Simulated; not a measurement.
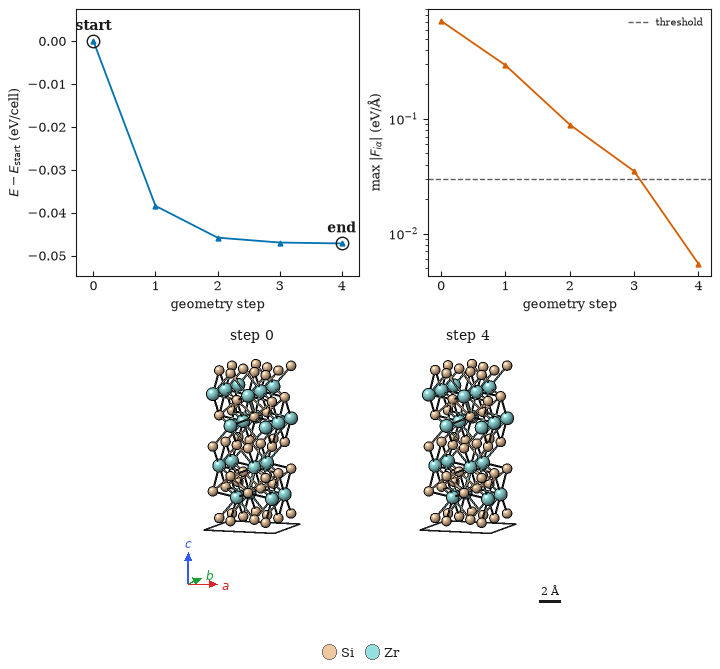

First and last geometry of a constrained relaxation of a slab of composition Zr2Si5 (cut from the Cmcm phase), with the history of the run. A ball-and-stick model of the 2 × 2 repeat of the cell, outlined in the plane, without the vacuum, seen slightly off an axis.

Case: clean slab, lower half held. The slab is the (0 1 0) face of ZrSi2. 6 atoms are held fixed.

Level of theory: DFT PBEsol, scalar-relativistic, plane waves, PAW. (plane-wave cutoff 420 eV; k-point mesh 8 × 8 × 1; occupations gaussian; smearing width 0.1 eV; no spin polarisation; dipole correction; atoms relaxed in a fixed cell; force threshold 0.03 eV/Å; at most 70 steps)

### Did the run converge, and what did it change?

It converged. After 4 geometry steps the energy has fallen by 47.1 meV per cell of the calculation. Largest force component left free by the constraints: 0.71 eV/Å at the start, 0.0055 eV/Å at the end. The largest move is that of a Si atom, 0.083 Å along the normal (+c). Largest moves by element: Si 0.083 Å, Zr 0.067 Å. The cell doesn't change. Among the contacts that change: Si–Zr 2.800 → 2.878 Å, Si–Zr 2.952 → 3.023 Å, Si–Zr 2.952 → 2.882 Å, Si–Si 2.411 → 2.450 Å. Among the angles between lasting bonds that change: Zr–Si–Zr 82.0° → 79.3°. The run took 3.2 min on 2 threads of Intel(R) Xeon(R) Platinum 8488C (Sapphire Rapids), with other jobs on the host, peak memory 0.94 GiB.
